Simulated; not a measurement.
# Al3Cu: what the fields show

The calculation's input:

```
crystal:
  lattice:
    - [2.7727338027, 0.0, 0.0]
    - [0.0, 2.7727338027, 0.0]
    - [0.0, 0.0, 7.6789866823]
  atoms:
    - { symbol: Al, position: [0.0, 0.0, 0.5] }
    - { symbol: Al, position: [0.5, 0.5, 0.2206884218] }
    - { symbol: Al, position: [0.5, 0.5, 0.7793115782] }
    - { symbol: Cu, position: [0.0, 0.0, 0.0] }
basis:
  ecutwfc: 420
kpoints:
  mp_grid: { grid: [18, 18, 8] }
hamiltonian:
  xc: pbesol
scf:
  occupations: { method: gaussian, width: 0.1 }
output:
  forces: true
  stress: true
  eigenvalues: true
  write_density: true
  write_potential: true
  elf: true
  volumetric_format: npy
relax:
  adjacent_minimum: "off"
  f_tol: 0.008
  max_steps: 40
  cell: { stress_tol: 0.015, fix: [c, angles] }
```

Run with:

```sh
dft run input.yaml --threads 1 --pin off --max-ram 2560MiB --backend cpu --events-out ev --progress --plain --runs-dir out
```

Below, planes, directions and counts refer to the conventional cell (a = 2.77 Å, b = 2.77 Å, c = 7.68 Å, α = 90.00°, β = 90.00°, γ = 90.00°).

Space group P4/mmm; a structure from a database of computed crystals, not necessarily the ambient phase; changed on purpose from its base cell (uniaxial strain along c, a, b and atoms relaxed: +1.0 %); computed without spin polarisation.

These are results of DFT PBEsol, scalar-relativistic, plane waves, PAW, not measurements.

Core electrons are frozen (PAW), and the valence fields are smoothed inside the atomic spheres.

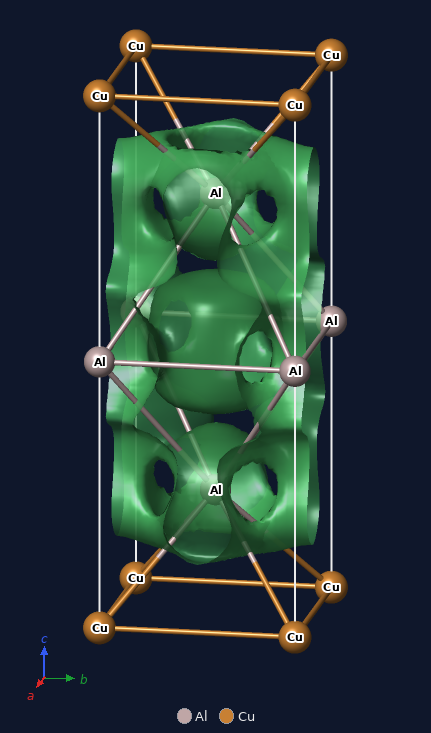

Figure 1. Isosurface of the ELF at 0.55 (green), seen slightly off an axis. Only the valence region is drawn (cores and ρ < 0.01 e/Å³ removed). Sticks mark near contacts.

### Where are the electrons localised?

At this value the surface marks out sheets that run through the cell in two directions, counted in one cell of 4 atoms. Any copies at cell faces, edges or corners count once. Profiles from the grid: Al–Cu (2.60 Å): the ELF is about 0.45 at the midpoint. Al–Al (2.77 Å): the ELF peaks at about 0.65 between the atoms.

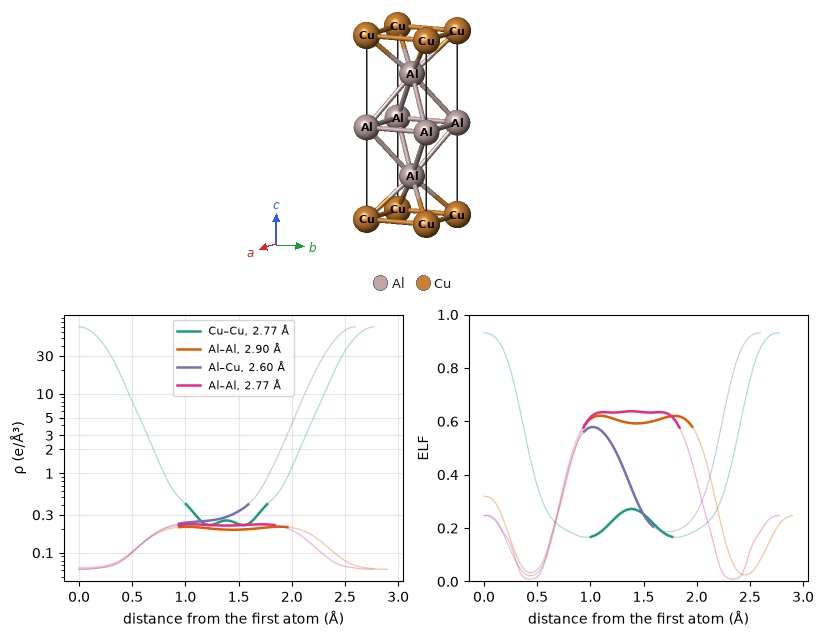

Figure 2. Valence pseudo-density and ELF along straight lines between neighbouring atoms. Thin, pale parts lie inside the atomic spheres. The structure is drawn too.

### Compare the contacts.

Cu–Cu (2.77 Å): ρ is about 0.26 e/Å³ halfway; the ELF is about 0.25 at the midpoint: no shared electron pair shows on this line.
Al–Al (2.90 Å): ρ at the midpoint is about 0.2 e/Å³; the ELF peaks at about 0.60 between the atoms.
Al–Cu (2.60 Å): ρ is about 0.26 e/Å³ halfway; the ELF is about 0.45 at the midpoint.
Al–Al (2.77 Å): ρ is about 0.22 e/Å³ halfway; the ELF peaks at about 0.65 between the atoms.

### Metal or insulator at this level of theory?

It has no gap at the Fermi level at this level of theory.

Run time: the PBEsol cell relaxation behind this (4 atoms in its input) took 61 s on one thread of Arm Neoverse V2, with a peak memory of 0.53 GiB. The host was shared with other jobs. The program was a development build.
